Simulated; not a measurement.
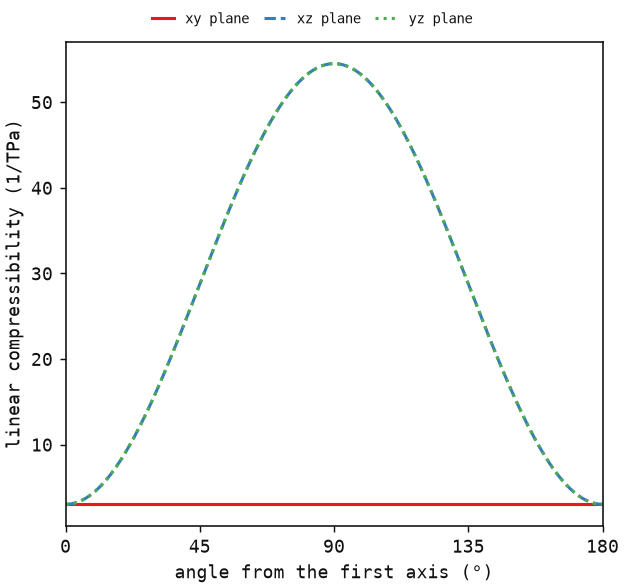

The picture above shows the linear compressibility under hydrostatic pressure as a function of direction in the xy, xz and yz planes for SnS₂, space group P-3m1 (No. 164).

Starting cell:
```yaml
crystal:
  lattice:
    - [3.63900, 0.00000, 0.00000]
    - [-1.81950, 3.15147, 0.00000]
    - [0.00000, 0.00000, 5.86800]
  atoms:
    - { symbol: Sn, position: [0.00000, 0.00000, 0.00000] }
    - { symbol: S, position: [0.66667, 0.33333, 0.75000] }
    - { symbol: S, position: [0.33333, 0.66667, 0.25000] }
```

Method: plane-wave DFT, no spin polarisation; elastic constants in Voigt order on the axes of the given cell. Level: LDA.

- k mesh: 6×6×4
- occupations: fixed
- potentials: built-in PAW
- wave cutoff: 420 eV
- density cutoff: 1680 eV
- program settings: xc grid level 1

> How much does each axis shrink under pressure?

The linear compressibility is 3.03, 3.03 and 54.5 1/TPa along x, y and z.

The LDA elastic-constant run behind this (3 atoms in its input) took 51 s of wall time on 2 threads of Intel Xeon at 2.5 GHz (Skylake/Cascade Lake), with a peak memory of 0.4 GiB. The host was shared with other jobs. The program was a development build.
